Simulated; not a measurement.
**Geometry relaxation, with input and output: GaP (part 1 of 3)**

The run: geometry relaxation of GaP (slab, 8 atoms in the cell). Method and program: DFT PBE, scalar-relativistic, plane waves, PAW, no spin polarisation.

The structure derives from an entry of the Crystallography Open Database. It belongs to a series of runs on one base structure; here: (1 1 1) slab, atoms relaxed.

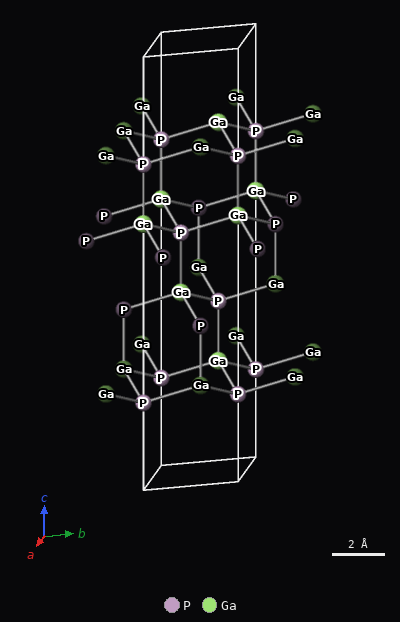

The starting structure (ball-and-stick view of the cell of the calculation, with the vacuum cut short, seen slightly off an axis; neighbours outside the cell are drawn fainter). An atom can appear more than once, as a periodic image. Near neighbours in the periodic cell (some may lie outside the picture): P has 3 Ga at 2.38 Å; Ga has 4 P at 2.38 Å; P has 4 Ga at 2.38 Å; Ga has 3 P at 2.38 Å.

**Key numbers**

```csv
quantity,value
outcome,converged
electrons treated,72
free energy,−18155.9151 eV
"work function, top face",3.54 eV
"work function, bottom face",6.05 eV
Fermi energy,1.164 eV
gap on the k-point mesh,none (metallic)
final volume,332.40 Å³
work function (upper face),3.54 eV
largest force (length of the vector) at the end,0.012 eV/Å
hardware,"1 thread of Arm Neoverse V1, 24 GiB of memory available, shared host"
wall time,2.7 min
peak memory,0.52 GiB
```

**Input file**
```yaml
crystal:
  lattice:
    - [3.8926748893, 0.0, 0.0]
    - [-1.9463374447, 3.3711553428, 0.0]
    - [0.0, 0.0, 25.3296561479]
  atoms:
    - { symbol: P, position: [0.0, 0.0, 0.2960956105] }
    - { symbol: Ga, position: [0.3333333333, 0.6666666667, 0.3274655165] }
    - { symbol: P, position: [0.3333333333, 0.6666666667, 0.4215752348] }
    - { symbol: Ga, position: [0.6666666667, 0.3333333333, 0.4529451409] }
    - { symbol: P, position: [0.6666666667, 0.3333333333, 0.5470548591] }
    - { symbol: Ga, position: [0.0, 0.0, 0.5784247652] }
    - { symbol: P, position: [0.0, 0.0, 0.6725344835] }
    - { symbol: Ga, position: [0.3333333333, 0.6666666667, 0.7039043895] }
basis:
  ecutwfc: 420
kpoints:
  mp_grid: { grid: [9, 9, 1] }
hamiltonian:
  xc: pbe
scf:
  occupations: { method: gaussian, width: 0.05 }
output:
  forces: true
  eigenvalues: true
  write_density: true
  write_potential: true
  elf: true
  volumetric_format: npy
relax:
  adjacent_minimum: "off"
  f_tol: 0.02
  max_steps: 60
efield:
  axis: 3
  dipole_correction: true
  ramp_width: 0.04
```

Command:
```bash
dft run input.yaml --threads 1 --pin off --max-ram 2560MiB --backend cpu --events-out ev --progress --plain --runs-dir out
```

**Log**
```
Engine: dft, aarch64-unknown-linux-gnu
Pseudopotentials: kind: paw
Pseudopotential: P, paw, valence charge 5, recommended cutoff 420 eV (normal), P.paw
Pseudopotential: Ga, paw, valence charge 13, recommended cutoff 420 eV (normal), Ga.paw
Functional definition: PBE
  parameter kappa = 0.804
  parameter beta = 0.06672455060314922
  exchange = pbe_x(kappa = kappa, mu = beta*pi^2/3)
  correlation = pbe_c(beta = beta)
Crystal: 8 atoms, lattice volume = 332.396 Å³
Basis set: ecut = 420 eV, 6565 PW (Γ), exchange–correlation on 54×54×360 points (8 copies of the dense FFT grid, shifted against one another)
Bands: 44, of which v1, the nominal top of the filled ones, is band 36 counted from 1 (35 counted from 0)
Symmetry: 6 space group operations
Space group: P3m1 (ITA 156), of the structure as read, at distance tolerance 6.9e-5 Å
k-points: 12 of 81 (time reversal used)
Non-local potential: P, projectors of the file, l = 0: 2, l = 1: 2, l = 2: 2
Non-local potential: Ga, projectors of the file, l = 0: 2, l = 1: 2, l = 2: 3, l = 3: 1
PAW form: soft (Blöchl's): semilocal exchange-correlation on the pseudo side does not see the compensation charge
PAW one-centre angular grid: P, 110 points (default); XC on 64 Gauss nodes
PAW one-centre angular grid: Ga, 590 points (default); XC on 64 Gauss nodes
Initial density: superposition of atomic densities (neutral atoms: chi_scale 0, normalization atom), corrected by the library's trained network
Initial wavefunctions: pseudopotential atomic-orbital guess
Functional: x = pbe(κ = 0.804, μ = 0.2195149727645171), c = pbe(β = 0.06672455060314922)
SCF iter   1: F=—  HF=-18155.857797 eV  |F-HF|=—  |Δ(HF+E_count)|=         —  Δρ=2.30e-3  dr2=1.16e-1  ethr=1.77e-3  p=0.186 e·Å  D=1.02e-1 V/Å  ΔV_dip=-2.57 eV  dr2_dipole=2.20e-2  V_vac-E_F(+/−)=3.54/6.11 eV  ⟨swp⟩=9.1  Hψ=2721  notcnv=0  defer=10
efield: sawtooth ramp at fractional position 0.9800 (placed from the atoms, in the widest stretch of the axis that holds none; the zero of the levels goes with the place), width 0.0400; the density the first Hamiltonian is built on has a dipole p = 0.186 e·Å; the dipole correction subtracts the counter field D = 1.02e-1 V/Å, which shifts the + side's vacuum level by -2.57 eV against the − side's; the planar-averaged density in the ramp window peaks in size at 7.2e-5 e/Å³
preconditioner: auto → LDOS  [insulator: Δε(μ)=0.079 eV  Ē_g=13.362 eV  σ=0.050 eV  W_gap=0.55  n_scr=70 (ndim 8)  ℏωp=17.3 eV  f_vac=0.462  D(μ)=7.72/eV (n_scr^D=58)  ε∞_Penn≈2.7  β→1.0]
SCF iter   2: F=—  HF=-18155.850196 eV  |F-HF|=—  |Δ(HF+E_count)|=   7.60e-3  Δρ=1.73e-3  dr2=3.00e-2  ethr=1.62e-4  p=0.191 e·Å  D=1.04e-1 V/Å  ΔV_dip=-2.63 eV  dr2_dipole=4.93e-3  V_vac-E_F(+/−)=3.52/6.15 eV  ⟨swp⟩=3.2  Hψ=1111  notcnv=0  defer=34
SCF iter   3: F=—  HF=-18155.849560 eV  |F-HF|=—  |Δ(HF+E_count)|=   6.36e-4  Δρ=1.43e-3  dr2=5.42e-2  ethr=4.17e-5  p=0.188 e·Å  D=1.02e-1 V/Å  ΔV_dip=-2.59 eV  dr2_dipole=4.01e-2  V_vac-E_F(+/−)=3.57/6.16 eV  ⟨swp⟩=2.0  Hψ=987  notcnv=0  defer=34  recentre
SCF iter   4: F=—  HF=-18155.847058 eV  |F-HF|=—  |Δ(HF+E_count)|=   2.50e-3  Δρ=9.43e-4  dr2=2.26e-2  ethr=4.17e-5  p=0.188 e·Å  D=1.02e-1 V/Å  ΔV_dip=-2.59 eV  dr2_dipole=8.52e-3  V_vac-E_F(+/−)=3.56/6.15 eV  ⟨swp⟩=2.0  Hψ=674  notcnv=0  defer=34
SCF iter   5: F=—  HF=-18155.845161 eV  |F-HF|=—  |Δ(HF+E_count)|=   1.90e-3  Δρ=6.47e-4  dr2=6.68e-3  ethr=3.13e-5  p=0.181 e·Å  D=9.86e-2 V/Å  ΔV_dip=-2.50 eV  dr2_dipole=2.20e-3  V_vac-E_F(+/−)=3.65/6.15 eV  ⟨swp⟩=1.8  Hψ=536  notcnv=0  defer=34
SCF iter   6: F=—  HF=-18155.844215 eV  |F-HF|=—  |Δ(HF+E_count)|=   9.46e-4  Δρ=2.82e-4  dr2=1.16e-3  ethr=9.28e-6  p=0.178 e·Å  D=9.72e-2 V/Å  ΔV_dip=-2.46 eV  dr2_dipole=8.05e-5  V_vac-E_F(+/−)=3.69/6.15 eV  ⟨swp⟩=2.6  Hψ=947  notcnv=0  defer=34
SCF iter   7: F=—  HF=-18155.844189 eV  |F-HF|=—  |Δ(HF+E_count)|=   2.52e-5  Δρ=2.09e-4  dr2=1.09e-3  ethr=1.62e-6  p=0.177 e·Å  D=9.65e-2 V/Å  ΔV_dip=-2.44 eV  dr2_dipole=7.25e-4  V_vac-E_F(+/−)=3.71/6.15 eV  ⟨swp⟩=2.0  Hψ=766  notcnv=0  defer=34
SCF iter   8: F=—  HF=-18155.844133 eV  |F-HF|=—  |Δ(HF+E_count)|=   5.68e-5  Δρ=8.52e-5  dr2=9.19e-5  ethr=1.52e-6  p=0.177 e·Å  D=9.63e-2 V/Å  ΔV_dip=-2.44 eV  dr2_dipole=9.56e-6  V_vac-E_F(+/−)=3.71/6.15 eV  ⟨swp⟩=2.0  Hψ=556  notcnv=0  defer=34
SCF iter   9: F=—  HF=-18155.844142 eV  |F-HF|=—  |Δ(HF+E_count)|=   9.69e-6  Δρ=4.29e-5  dr2=2.58e-5  ethr=1.28e-7  p=0.177 e·Å  D=9.66e-2 V/Å  ΔV_dip=-2.45 eV  dr2_dipole=1.51e-6  V_vac-E_F(+/−)=3.71/6.15 eV  ⟨swp⟩=2.9  Hψ=930  notcnv=0  defer=34
SCF iter  10: F=-18155.844131 eV  HF=-18155.844140 eV  |F-HF|=8.55e-6  |Δ(HF+E_count)|=   2.60e-6  Δρ=1.95e-5  dr2=8.67e-6  ethr=1.39e-8  p=0.178 e·Å  D=9.68e-2 V/Å  ΔV_dip=-2.45 eV  dr2_dipole=1.09e-6  V_vac-E_F(+/−)=3.70/6.15 eV  ⟨swp⟩=21.9  Hψ=6308  notcnv=0
SCF 1 converged in 10 iterations: F = -18155.844131 eV  dr2 = 8.67e-6
  greatest PAW one-centre occupation: 0.995 electrons in one spin orbital (limit 2), on the Ga atom at site 7 (counted from 0), in its partial waves of l = 2
relax step   1: F+E_penalty+E_count = -18155.84413108 eV  Δ(F+E_penalty+E_count) = +0.000e0 eV  max|allowed force component| = 6.737e-1 eV/Å  Δτ_max = 0.0000 Å  (10 SCF iters, dr2 threshold 1.00e-5 eV, accepted)
Initial density: handed on by an earlier stage of this run
Initial wavefunctions: those handed on with the density
iter 1 solved again at ethr=1.51e-3 eV; its pass at ethr=3.10e-3 eV (dr2=1.08e0 eV) is discarded
SCF iter   1: F=—  HF=-18155.901213 eV  |F-HF|=—  |Δ(HF+E_count)|=         —  Δρ=3.29e-3  dr2=1.07e0  ethr=1.51e-3  p=0.178 e·Å  D=9.68e-2 V/Å  ΔV_dip=-2.45 eV  dr2_dipole=8.80e-1  V_vac-E_F(+/−)=3.65/6.10 eV  ⟨swp⟩=1.1  Hψ=1448  notcnv=0  defer=31
efield: sawtooth ramp at fractional position 0.9800 (handed on by an earlier solve), width 0.0400; the density the first Hamiltonian is built on has a dipole p = 0.178 e·Å; the dipole correction subtracts the counter field D = 9.68e-2 V/Å, which shifts the + side's vacuum level by -2.45 eV against the − side's; the planar-averaged density in the ramp window peaks in size at 5.7e-6 e/Å³
preconditioner: auto → LDOS  [insulator: Δε(μ)=0.113 eV  Ē_g=13.359 eV  σ=0.050 eV  W_gap=0.53  n_scr=70 (ndim 8)  ℏωp=17.3 eV  f_vac=0.461  D(μ)=6.13/eV (n_scr^D=14)  ε∞_Penn≈2.7  β→1.0]
SCF iter   2: F=—  HF=-18155.895474 eV  |F-HF|=—  |Δ(HF+E_count)|=   5.74e-3  Δρ=2.83e-3  dr2=4.97e-1  ethr=1.48e-3  p=0.194 e·Å  D=1.05e-1 V/Å  ΔV_dip=-2.67 eV  dr2_dipole=4.25e-1  V_vac-E_F(+/−)=3.56/6.23 eV  ⟨swp⟩=1.2  Hψ=500  notcnv=0  defer=31
SCF iter   3: F=—  HF=-18155.891301 eV  |F-HF|=—  |Δ(HF+E_count)|=   4.17e-3  Δρ=7.28e-4  dr2=3.48e-2  ethr=6.90e-4  p=0.188 e·Å  D=1.02e-1 V/Å  ΔV_dip=-2.60 eV  dr2_dipole=2.99e-2  V_vac-E_F(+/−)=3.59/6.18 eV  ⟨swp⟩=1.4  Hψ=511  notcnv=0  defer=31
SCF iter   4: F=—  HF=-18155.890645 eV  |F-HF|=—  |Δ(HF+E_count)|=   6.56e-4  Δρ=1.63e-4  dr2=5.24e-4  ethr=4.83e-5  p=0.186 e·Å  D=1.01e-1 V/Å  ΔV_dip=-2.57 eV  dr2_dipole=1.53e-4  V_vac-E_F(+/−)=3.60/6.17 eV  ⟨swp⟩=2.0  Hψ=572  notcnv=0  defer=31
SCF iter   5: F=—  HF=-18155.890600 eV  |F-HF|=—  |Δ(HF+E_count)|=   4.46e-5  Δρ=1.20e-4  dr2=2.00e-4  ethr=7.27e-7  p=0.186 e·Å  D=1.01e-1 V/Å  ΔV_dip=-2.57 eV  dr2_dipole=3.43e-5  V_vac-E_F(+/−)=3.60/6.17 eV  ⟨swp⟩=2.0  Hψ=729  notcnv=0  defer=31
SCF iter   6: F=—  HF=-18155.890578 eV  |F-HF|=—  |Δ(HF+E_count)|=   2.22e-5  Δρ=9.31e-5  dr2=2.38e-4  ethr=2.78e-7  p=0.186 e·Å  D=1.01e-1 V/Å  ΔV_dip=-2.57 eV  dr2_dipole=1.90e-4  V_vac-E_F(+/−)=3.60/6.17 eV  ⟨swp⟩=2.0  Hψ=722  notcnv=0  defer=31
SCF iter   7: F=—  HF=-18155.890570 eV  |F-HF|=—  |Δ(HF+E_count)|=   8.45e-6  Δρ=5.31e-5  dr2=6.14e-5  ethr=2.78e-7  p=0.186 e·Å  D=1.01e-1 V/Å  ΔV_dip=-2.56 eV  dr2_dipole=3.73e-5  V_vac-E_F(+/−)=3.60/6.17 eV  ⟨swp⟩=1.0  Hψ=499  notcnv=0  defer=31
SCF iter   8: F=-18155.890548 eV  HF=-18155.890566 eV  |F-HF|=1.88e-5  |Δ(HF+E_count)|=   3.21e-6  Δρ=2.72e-5  dr2=1.71e-5  ethr=3.94e-8  p=0.186 e·Å  D=1.01e-1 V/Å  ΔV_dip=-2.56 eV  dr2_dipole=4.12e-6  V_vac-E_F(+/−)=3.61/6.17 eV  ⟨swp⟩=21.6  Hψ=6132  notcnv=0
SCF 2 converged in 8 iterations: F = -18155.890548 eV  dr2 = 1.71e-5
relax step   2: F+E_penalty+E_count = -18155.89054760 eV  Δ(F+E_penalty+E_count) = -4.642e-2 eV  max|allowed force component| = 3.463e-1 eV/Å  Δτ_max = 0.0391 Å  (8 SCF iters, dr2 threshold 2.84e-5 eV, accepted)
iter 1 solved again at ethr=1.20e-3 eV; its pass at ethr=3.10e-3 eV (dr2=8.66e-1 eV) is discarded
SCF iter   1: F=—  HF=-18155.921980 eV  |F-HF|=—  |Δ(HF+E_count)|=         —  Δρ=3.52e-3  dr2=8.42e-1  ethr=1.20e-3  p=0.186 e·Å  D=1.01e-1 V/Å  ΔV_dip=-2.56 eV  dr2_dipole=6.81e-1  V_vac-E_F(+/−)=3.57/6.13 eV  ⟨swp⟩=1.2  Hψ=1517  notcnv=0  defer=32
efield: sawtooth ramp at fractional position 0.9800 (handed on by an earlier solve), width 0.0400; the density the first Hamiltonian is built on has a dipole p = 0.186 e·Å; the dipole correction subtracts the counter field D = 1.01e-1 V/Å, which shifts the + side's vacuum level by -2.56 eV against the − side's; the planar-averaged density in the ramp window peaks in size at 4.1e-6 e/Å³
preconditioner: auto → LDOS  [metal: Δε(μ)=0.024 eV  Ē_g=13.347 eV  σ=0.050 eV  W_gap=0.26  n_scr=70 (ndim 8)  ℏωp=17.3 eV  f_vac=0.458  D(μ)=5.87/eV (n_scr^D=14)  β→1.0]
SCF iter   2: F=—  HF=-18155.916189 eV  |F-HF|=—  |Δ(HF+E_count)|=   5.79e-3  Δρ=1.94e-3  dr2=2.37e-1  ethr=1.17e-3  p=0.198 e·Å  D=1.08e-1 V/Å  ΔV_dip=-2.73 eV  dr2_dipole=2.02e-1  V_vac-E_F(+/−)=3.49/6.22 eV  ⟨swp⟩=1.2  Hψ=498  notcnv=0  defer=32
SCF iter   3: F=—  HF=-18155.914198 eV  |F-HF|=—  |Δ(HF+E_count)|=   1.99e-3  Δρ=5.98e-4  dr2=1.87e-3  ethr=3.29e-4  p=0.192 e·Å  D=1.04e-1 V/Å  ΔV_dip=-2.65 eV  dr2_dipole=4.42e-5  V_vac-E_F(+/−)=3.51/6.16 eV  ⟨swp⟩=1.8  Hψ=512  notcnv=0  defer=32
SCF iter   4: F=—  HF=-18155.913144 eV  |F-HF|=—  |Δ(HF+E_count)|=   1.05e-3  Δρ=2.53e-4  dr2=2.32e-3  ethr=2.60e-6  p=0.192 e·Å  D=1.05e-1 V/Å  ΔV_dip=-2.65 eV  dr2_dipole=1.25e-3  V_vac-E_F(+/−)=3.52/6.17 eV  ⟨swp⟩=2.0  Hψ=778  notcnv=0  defer=32
SCF iter   5: F=—  HF=-18155.913101 eV  |F-HF|=—  |Δ(HF+E_count)|=   4.24e-5  Δρ=1.38e-4  dr2=3.55e-4  ethr=2.60e-6  p=0.192 e·Å  D=1.05e-1 V/Å  ΔV_dip=-2.65 eV  dr2_dipole=1.06e-7  V_vac-E_F(+/−)=3.52/6.17 eV  ⟨swp⟩=1.0  Hψ=498  notcnv=0  defer=32
SCF iter   6: F=—  HF=-18155.913081 eV  |F-HF|=—  |Δ(HF+E_count)|=   1.99e-5  Δρ=1.11e-4  dr2=4.00e-4  ethr=4.93e-7  p=0.192 e·Å  D=1.05e-1 V/Å  ΔV_dip=-2.65 eV  dr2_dipole=2.53e-4  V_vac-E_F(+/−)=3.52/6.17 eV  ⟨swp⟩=1.6  Hψ=504  notcnv=0  defer=32
SCF iter   7: F=—  HF=-18155.913065 eV  |F-HF|=—  |Δ(HF+E_count)|=   1.62e-5  Δρ=5.48e-5  dr2=5.02e-5  ethr=4.93e-7  p=0.192 e·Å  D=1.04e-1 V/Å  ΔV_dip=-2.65 eV  dr2_dipole=3.56e-7  V_vac-E_F(+/−)=3.52/6.17 eV  ⟨swp⟩=1.8  Hψ=508  notcnv=0  defer=32
SCF iter   8: F=—  HF=-18155.913063 eV  |F-HF|=—  |Δ(HF+E_count)|=   2.19e-6  Δρ=4.27e-5  dr2=8.11e-5  ethr=6.97e-8  p=0.192 e·Å  D=1.04e-1 V/Å  ΔV_dip=-2.64 eV  dr2_dipole=6.87e-5  V_vac-E_F(+/−)=3.53/6.17 eV  ⟨swp⟩=2.0  Hψ=648  notcnv=0  defer=32  recentre
SCF iter   9: F=—  HF=-18155.913062 eV  |F-HF|=—  |Δ(HF+E_count)|=   8.19e-7  Δρ=2.53e-5  dr2=1.01e-5  ethr=6.97e-8  p=0.192 e·Å  D=1.04e-1 V/Å  ΔV_dip=-2.64 eV  dr2_dipole=8.22e-6  V_vac-E_F(+/−)=3.53/6.17 eV  ⟨swp⟩=1.0  Hψ=496  notcnv=0  defer=32
SCF iter  10: F=-18155.913061 eV  HF=-18155.913062 eV  |F-HF|=5.65e-7  |Δ(HF+E_count)|=   3.05e-7  Δρ=1.00e-5  dr2=3.64e-7  ethr=1.04e-8  p=0.192 e·Å  D=1.04e-1 V/Å  ΔV_dip=-2.64 eV  dr2_dipole=9.92e-9  V_vac-E_F(+/−)=3.53/6.17 eV  ⟨swp⟩=21.6  Hψ=5841  notcnv=0
SCF 3 converged in 10 iterations: F = -18155.913061 eV  dr2 = 3.64e-7
relax step   3: F+E_penalty+E_count = -18155.91306122 eV  Δ(F+E_penalty+E_count) = -2.251e-2 eV  max|allowed force component| = 6.893e-2 eV/Å  Δτ_max = 0.0594 Å  (10 SCF iters, dr2 threshold 7.50e-6 eV, accepted)
```
